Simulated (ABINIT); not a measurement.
**Geometry relaxation, with input and output: YSb (part 1 of 2)**

System: YSb (Fm-3m, 2 atoms in the cell).
Method: Kohn-Sham DFT of a periodic cell, PBEsol, PseudoDojo NC SR PBEsol v0.4.1 standard, no spin polarisation (ABINIT 10.8.3).

The structure derives from an entry of the Crystallography Open Database.

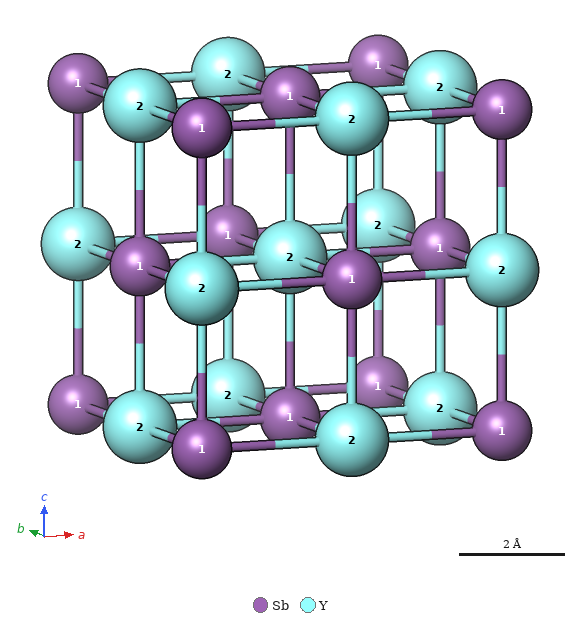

The input geometry (ball-and-stick view of the cell 4 times as large as that of the calculation, set on its symmetry axes, seen slightly off an axis; atoms are numbered from 1 in the order of the input). An atom can appear more than once, as a periodic image.

**Results in brief**

| quantity | value |
| --- | --- |
| outcome | converged |
| space group (tolerance 0.01 Å) | Fm-3m (225) |
| electrons treated | 26 |
| free energy | −3582.4761 eV |
| Fermi energy | 7.324 eV |
| gap on the k-point mesh | none (metallic) |
| pressure | 0.00 GPa |
| final volume | 57.25 Å³ |
| largest force (length of the vector) at the end | under 0.001 eV/Å |
| final cell | a = 4.326 Å, b = 4.326 Å, c = 4.326 Å, α = 60.00°, β = 60.00°, γ = 60.00° |
| hardware | 4 threads of AMD EPYC (Zen 3), 200 GiB of memory available, shared host |

**Input**
```
# Pseudopotentials
pp_dirpath "./"
pseudos "Sb.upf, Y.upf"

# Structure
acell 8.2713141937 8.2713141937 8.2713141937
rprim
     0.0000000000     0.7071067812     0.7071067812
     0.7071067812     0.0000000000     0.7071067812
     0.7071067812     0.7071067812     0.0000000000
ntypat 2
znucl 51 39
natom 2
typat 1 2
chkprim 0
chksymtnons 0
tolsym 1.0e-6
xred
            0.0            0.0            0.0
            1/2            1/2            1/2

# Plane-wave basis
ecut 40.0
ecutsm 0.5

# k points
kptopt 1
ngkpt 6 6 6
nshiftk 1
shiftk 0.0 0.0 0.0

# Exchange and correlation
ixc -116133

# Bands and occupations
nband 17
occopt 3
tsmear 0.00183747

# SCF cycle
nstep 80
tolvrs 1.0e-12

# Output
iomode 3
prteig 0
prtebands 0
prtwf 0
prtden 0

# Relaxation
ionmov 2
optcell 2
ntime 50
tolmxf 2.0e-5
dilatmx 1.08
```

Command:
```bash
mpirun --bind-to none -np 4 abinit run.abi > log 2>&1
```

**Output**
```
.Version 10.8.3 of ABINIT
 Symmetries : space group Fm -3 m (#225); Bravais cF (face-center cubic)
================================================================================
 Values of the parameters that define the memory need of the present run
     intxc =       0    ionmov =       2      iscf =       7    lmnmax =       6
     lnmax =       6     mgfft =      54  mpssoang =       3    mqgrid =    3001
     natom =       2  nloc_mem =       1    nspden =       1   nspinor =       1
    nsppol =       1      nsym =      48    n1xccc =    2501    ntypat =       2
    occopt =       3   xclevel =       2
       mpw =        6108          nfft =      157464          nkpt =          16
================================================================================
================================================================================

--------------------------------------------------------------------------------
------------- Echo of variables that govern the present computation ------------
--------------------------------------------------------------------------------
 -outvars: echo values of preprocessed input variables --------
            acell      8.2713141937E+00  8.2713141937E+00  8.2713141937E+00 Bohr
              amu      1.21753000E+02  8.89058500E+01
          chkprim           0
      chksymtnons           0
          dilatmx      1.08000000E+00
             ecut      4.00000000E+01 Hartree
           ecutsm      5.00000000E-01 Hartree
           ionmov           2
              ixc     -116133
         kptrlatt        6    0    0      0    6    0      0    0    6
          kptrlen      4.96278852E+01
            natom           2
            nband          17
            ngfft          54      54      54
             nkpt          16
            nstep          80
             nsym          48
            ntime          50
           ntypat           2
           occopt           3
          optcell           2
           prtden           0
        prtebands           0
           prteig           0
            prtwf           0
            rprim      0.0000000000E+00  7.0710678120E-01  7.0710678120E-01
                       7.0710678120E-01  0.0000000000E+00  7.0710678120E-01
                       7.0710678120E-01  7.0710678120E-01  0.0000000000E+00
          spgroup         225
           tolmxf      2.00000000E-05
           tolsym      1.00000000E-06
           tolvrs      1.00000000E-12
           tsmear      1.83747000E-03 Hartree
            typat      1  2
           xangst      0.0000000000E+00  0.0000000000E+00  0.0000000000E+00
                       3.0949999979E+00  3.0949999979E+00  3.0949999979E+00
            xcart      0.0000000000E+00  0.0000000000E+00  0.0000000000E+00
                       5.8487023558E+00  5.8487023558E+00  5.8487023558E+00
             xred      0.0000000000E+00  0.0000000000E+00  0.0000000000E+00
                       5.0000000000E-01  5.0000000000E-01  5.0000000000E-01
            znucl       51.00000   39.00000

================================================================================

 chkinp: Checking input parameters for consistency.

================================================================================
== DATASET  1 ==================================================================

--- !DatasetInfo
iteration_state: {dtset: 1, }
dimensions: {natom: 2, nkpt: 16, mband: 17, nsppol: 1, nspinor: 1, nspden: 1, mpw: 6108, }
cutoff_energies: {ecut:  40.0, pawecutdg:  -1.0, }
electrons: {nelect:   2.60000000E+01, charge:   0.00000000E+00, occopt:   3.00000000E+00, tsmear:   1.83747000E-03, }
meta: {optdriver: 0, ionmov: 2, optcell: 2, iscf: 7, paral_kgb: 0, }
...

 Real(R)+Recip(G) space primitive vectors, cartesian coordinates (Bohr,Bohr^-1):
 R(1)=  0.0000000  5.8487024  5.8487024  G(1)= -0.0854890  0.0854890  0.0854890
 R(2)=  5.8487024  0.0000000  5.8487024  G(2)=  0.0854890 -0.0854890  0.0854890
 R(3)=  5.8487024  5.8487024  0.0000000  G(3)=  0.0854890  0.0854890 -0.0854890
 Unit cell volume ucvol=  4.0013686E+02 bohr^3
 Angles (23,13,12)=  6.00000000E+01  6.00000000E+01  6.00000000E+01 degrees

 getcut: wavevector=  0.0000  0.0000  0.0000  ngfft=  54  54  54
         ecut(hartree)=     46.656   => boxcut(ratio)=   2.12397

--- Pseudopotential description ------------------------------------------------
- pspini: atom type   1  psp file is ./Sb.upf
  51.00000  15.00000  180301                  znucl, zion, pspdat
12 -116133 2 -1 1434                          pspcod,pspxc,lmax,lloc,mmax
     nproj     2     2     2

- pspini: atom type   2  psp file is ./Y.upf
  39.00000  11.00000  180301                  znucl, zion, pspdat
12 -116133 2 -1 1746                          pspcod,pspxc,lmax,lloc,mmax
     nproj     2     2     2

   1.16751221E+03                                ecore*ucvol(ha*bohr**3)
--------------------------------------------------------------------------------

================================================================================

=== [ionmov= 2] Broyden-Fletcher-Goldfarb-Shanno method (forces)
================================================================================

--- Iteration: ( 1/50) Internal Cycle: (1/1)
--------------------------------------------------------------------------------

---SELF-CONSISTENT-FIELD CONVERGENCE--------------------------------------------

--- !BeginCycle
iteration_state: {dtset: 1, itime: 1, icycle: 1, }
solver: {iscf: 7, nstep: 80, nline: 4, wfoptalg: 0, }
tolerances: {tolvrs: 1.00E-12, }
...

     iter   Etot(hartree)      deltaE(h)  residm     vres2
 ETOT  1  -131.04601043667    -1.310E+02 1.042E+00 3.476E+01
 ETOT  2  -131.65176671047    -6.058E-01 1.939E-01 1.616E+01
 ETOT  3  -131.65304180853    -1.275E-03 3.527E-02 2.210E-01
 ETOT  4  -131.65306054744    -1.874E-05 3.142E-03 3.314E-03
 ETOT  5  -131.65306090872    -3.613E-07 1.785E-03 7.273E-04
 ETOT  6  -131.65306095556    -4.684E-08 1.628E-03 1.607E-04
 ETOT  7  -131.65306096632    -1.076E-08 6.703E-04 2.702E-07
 ETOT  8  -131.65306096643    -1.029E-10 5.417E-04 5.096E-08
 ETOT  9  -131.65306096643    -2.188E-12 2.135E-04 4.358E-10
 ETOT 10  -131.65306096643    -2.387E-12 3.839E-04 1.688E-11
 ETOT 11  -131.65306096642     1.120E-11 2.942E-04 1.699E-13

 At SCF step   11       vres2   =  1.70E-13 < tolvrs=  1.00E-12 =>converged.

 Cartesian components of stress tensor (hartree/bohr^3)
  sigma(1 1)=  7.16114414E-05  sigma(3 2)=  0.00000000E+00
  sigma(2 2)=  7.16114414E-05  sigma(3 1)=  0.00000000E+00
  sigma(3 3)=  7.16114414E-05  sigma(2 1)=  0.00000000E+00

--- !ResultsGS
iteration_state: {dtset: 1, itime: 1, icycle: 1, }
comment   : Summary of ground state results
lattice_vectors:
- [  0.0000000,   5.8487024,   5.8487024, ]
- [  5.8487024,   0.0000000,   5.8487024, ]
- [  5.8487024,   5.8487024,   0.0000000, ]
lattice_lengths: [   8.27131,    8.27131,    8.27131, ]
lattice_angles: [ 60.000,  60.000,  60.000, ] # degrees, (23, 13, 12)
lattice_volume:   4.0013686E+02
convergence: {deltae:  1.120E-11, res2:  1.699E-13, residm:  2.942E-04, diffor: null, }
etotal    :  -1.31653061E+02
entropy   :   0.00000000E+00
fermie    :   2.56861632E-01
cartesian_stress_tensor: # hartree/bohr^3
- [  7.16114414E-05,   0.00000000E+00,   0.00000000E+00, ]
- [  0.00000000E+00,   7.16114414E-05,   0.00000000E+00, ]
- [  0.00000000E+00,   0.00000000E+00,   7.16114414E-05, ]
pressure_GPa:  -2.1069E+00
xred      :
- [  0.0000E+00,   0.0000E+00,   0.0000E+00, Sb]
- [  5.0000E-01,   5.0000E-01,   5.0000E-01,  Y]
cartesian_forces: # hartree/bohr
- [ -0.00000000E+00,  -0.00000000E+00,  -0.00000000E+00, ]
- [ -0.00000000E+00,  -0.00000000E+00,  -0.00000000E+00, ]
force_length_stats: {min:   0.00000000E+00, max:   0.00000000E+00, mean:   0.00000000E+00, }
...

 Integrated electronic density in atomic spheres:
 ------------------------------------------------
 Atom  Sphere_radius  Integrated_density
    1        2.00000         11.25764633
    2        2.00000          7.45737107

---OUTPUT-----------------------------------------------------------------------

 Cartesian coordinates (xcart) [bohr]
  0.00000000000000E+00  0.00000000000000E+00  0.00000000000000E+00
  5.84870235580108E+00  5.84870235580108E+00  5.84870235580108E+00
 Reduced coordinates (xred)
  0.00000000000000E+00  0.00000000000000E+00  0.00000000000000E+00
  5.00000000000000E-01  5.00000000000000E-01  5.00000000000000E-01
 Cartesian forces (fcart) [Ha/bohr]; max,rms= 0.00000E+00 0.00000E+00 (free atoms)
 -0.00000000000000E+00 -0.00000000000000E+00 -0.00000000000000E+00
 -0.00000000000000E+00 -0.00000000000000E+00 -0.00000000000000E+00
 Gradient of E wrt nuclear positions in reduced coordinates (gred)
  0.00000000000000E+00  0.00000000000000E+00  0.00000000000000E+00
  0.00000000000000E+00  0.00000000000000E+00  0.00000000000000E+00
 Scale of Primitive Cell (acell) [bohr]
  8.27131419370000E+00  8.27131419370000E+00  8.27131419370000E+00
 Real space primitive translations (rprimd) [bohr]
  0.00000000000000E+00  5.84870235580108E+00  5.84870235580108E+00
  5.84870235580108E+00  0.00000000000000E+00  5.84870235580108E+00
  5.84870235580108E+00  5.84870235580108E+00  0.00000000000000E+00
 Unitary Cell Volume (ucvol) [Bohr^3]=  4.00136857328249E+02
 Angles (23,13,12)= [degrees]
  6.00000000000000E+01  6.00000000000000E+01  6.00000000000000E+01
 Lengths [Bohr]
  8.27131419385736E+00  8.27131419385736E+00  8.27131419385736E+00
 Stress tensor in cartesian coordinates (strten) [Ha/bohr^3]
  7.16114414330265E-05  0.00000000000000E+00  0.00000000000000E+00
  0.00000000000000E+00  7.16114414330291E-05  0.00000000000000E+00
  0.00000000000000E+00  0.00000000000000E+00  7.16114414330326E-05
 Total energy (etotal) [Ha]= -1.31653060966421E+02

--- Iteration: ( 2/50) Internal Cycle: (1/1)
--------------------------------------------------------------------------------

---SELF-CONSISTENT-FIELD CONVERGENCE--------------------------------------------

--- !BeginCycle
iteration_state: {dtset: 1, itime: 2, icycle: 1, }
solver: {iscf: 7, nstep: 80, nline: 4, wfoptalg: 0, }
tolerances: {tolvrs: 1.00E-12, }
...

     iter   Etot(hartree)      deltaE(h)  residm     vres2
 ETOT  1  -131.65244710218    -1.317E+02 2.369E+01 1.230E+01
 ETOT  2  -131.65317159659    -7.245E-04 1.522E-01 9.304E-01
 ETOT  3  -131.65322752300    -5.593E-05 5.728E-04 2.870E-02
 ETOT  4  -131.65322925676    -1.734E-06 1.568E-03 1.213E-03
 ETOT  5  -131.65322931847    -6.170E-08 5.221E-04 1.047E-05
 ETOT  6  -131.65322931920    -7.351E-10 2.980E-04 8.479E-08
 ETOT  7  -131.65322931920    -3.467E-12 4.075E-04 2.500E-08
 ETOT  8  -131.65322931920    -2.274E-13 2.072E-04 2.015E-10
 ETOT  9  -131.65322931921    -1.933E-12 2.831E-04 5.497E-12
 ETOT 10  -131.65322931920     2.416E-12 1.320E-04 1.763E-13

 At SCF step   10       vres2   =  1.76E-13 < tolvrs=  1.00E-12 =>converged.

 Cartesian components of stress tensor (hartree/bohr^3)
  sigma(1 1)=  5.92053251E-05  sigma(3 2)=  0.00000000E+00
  sigma(2 2)=  5.92053251E-05  sigma(3 1)=  0.00000000E+00
  sigma(3 3)=  5.92053251E-05  sigma(2 1)=  0.00000000E+00

--- !ResultsGS
iteration_state: {dtset: 1, itime: 2, icycle: 1, }
comment   : Summary of ground state results
lattice_vectors:
- [  0.0000000,   5.8361373,   5.8361373, ]
- [  5.8361373,   0.0000000,   5.8361373, ]
- [  5.8361373,   5.8361373,   0.0000000, ]
lattice_lengths: [   8.25354,    8.25354,    8.25354, ]
lattice_angles: [ 60.000,  60.000,  60.000, ] # degrees, (23, 13, 12)
lattice_volume:   3.9756350E+02
convergence: {deltae:  2.416E-12, res2:  1.763E-13, residm:  1.320E-04, diffor: null, }
etotal    :  -1.31653229E+02
entropy   :   0.00000000E+00
fermie    :   2.59081965E-01
cartesian_stress_tensor: # hartree/bohr^3
- [  5.92053251E-05,   0.00000000E+00,   0.00000000E+00, ]
- [  0.00000000E+00,   5.92053251E-05,   0.00000000E+00, ]
- [  0.00000000E+00,   0.00000000E+00,   5.92053251E-05, ]
pressure_GPa:  -1.7419E+00
xred      :
- [  0.0000E+00,   0.0000E+00,   0.0000E+00, Sb]
- [  5.0000E-01,   5.0000E-01,   5.0000E-01,  Y]
cartesian_forces: # hartree/bohr
- [ -0.00000000E+00,  -0.00000000E+00,  -0.00000000E+00, ]
- [ -0.00000000E+00,  -0.00000000E+00,  -0.00000000E+00, ]
force_length_stats: {min:   0.00000000E+00, max:   0.00000000E+00, mean:   0.00000000E+00, }
...

 Integrated electronic density in atomic spheres:
 ------------------------------------------------
 Atom  Sphere_radius  Integrated_density
    1        2.00000         11.28289539
    2        2.00000          7.47892983

---OUTPUT-----------------------------------------------------------------------
```
